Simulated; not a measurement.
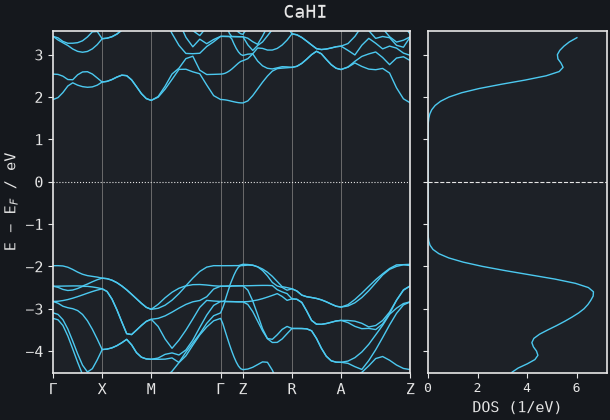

Band structure and density of states. Energies are counted from the Fermi level. The path runs straight from each named point to the next. The DOS curve is built from the levels of the k mesh with Gaussians 0.55 eV wide, which also blur the band edges; ripples of that width can come from the mesh.

Input of the run:

```yaml
crystal:
  lattice:
    - [4.071, 0.0, 0.0]
    - [0.0, 4.071, 0.0]
    - [0.0, 0.0, 8.941]
  atoms:
    - { symbol: I, position: [0.5, 0.0, 0.325] }
    - { symbol: I, position: [0.0, 0.5, 0.675] }
    - { symbol: Ca, position: [0.5, 0.0, 0.84] }
    - { symbol: Ca, position: [0.0, 0.5, 0.16] }
    - { symbol: H, position: [0.5, 0.5, 0.0] }
    - { symbol: H, position: [0.0, 0.0, 0.0] }
kpoints:
  mp_grid: { grid: [7, 7, 3] }
  band_path:
    path:
      - [0.0, 0.0, 0.0]
      - [0.0, 0.5, 0.0]
      - [0.5, 0.5, 0.0]
      - [0.0, 0.0, 0.0]
      - [0.0, 0.0, 0.5]
      - [0.0, 0.5, 0.5]
      - [0.5, 0.5, 0.5]
      - [0.0, 0.0, 0.5]
    npoints: 10
scf:
  occupations: { method: fermi_dirac, width: 0.05 }
hamiltonian:
  xc: r2scan
  pseudopotentials: { kind: all_electron, lapw: { basis_error: 0.002 } }
output:
  forces: true
  stress: true
  eigenvalues: true
```

System: CaHI, space group P4/nmm, 6 atoms in the cell.

Computed with an electronic-structure code: r2SCAN, all-electron LAPW, no spin polarisation, no spin-orbit coupling, 7×7×3 k mesh, Fermi-Dirac smearing of 0.05 eV.

### What does the band structure say about the gap?

The material is gapped. The gap along this path is 3.81 eV and direct: both edges lie at Z. At M the lowest conduction band lies only 0.06 eV higher. At Γ the top valence band lies only 0.03 eV lower.

### How many bands meet at the valence-band top?

The top valence level at Z is a single band, not degenerate (spin aside). The next level lies only 0.03 eV lower.

### What are the direct gaps at Γ, X and Z?

The direct gaps are 3.92 eV at Γ, 4.63 eV at X and 3.81 eV at Z.

### Where is the tallest peak of the filled states in the window?

Within the window shown, the tallest peak of the filled states lies 0.7 eV under the valence-band top, at about 6.7 states per eV and cell.

### How much do the top valence band and the lowest conduction band disperse along the path?

The top valence band spans 1.1 eV and the lowest conduction band 1.2 eV.

Spin-orbit coupling is left out, which matters for I. LDA, GGA and most meta-GGA functionals understate gaps.

Run time: the r2SCAN band structure behind this (6 atoms in its input) took 21 s on 4 threads of Intel Xeon at 2.5 GHz (Skylake/Cascade Lake). Command: `dft run input.yaml --threads 4 --pin off --max-ram 12288MiB --backend cpu --events-out ev --progress --plain --runs-dir out`. The host was shared with other jobs. The program was a development build.
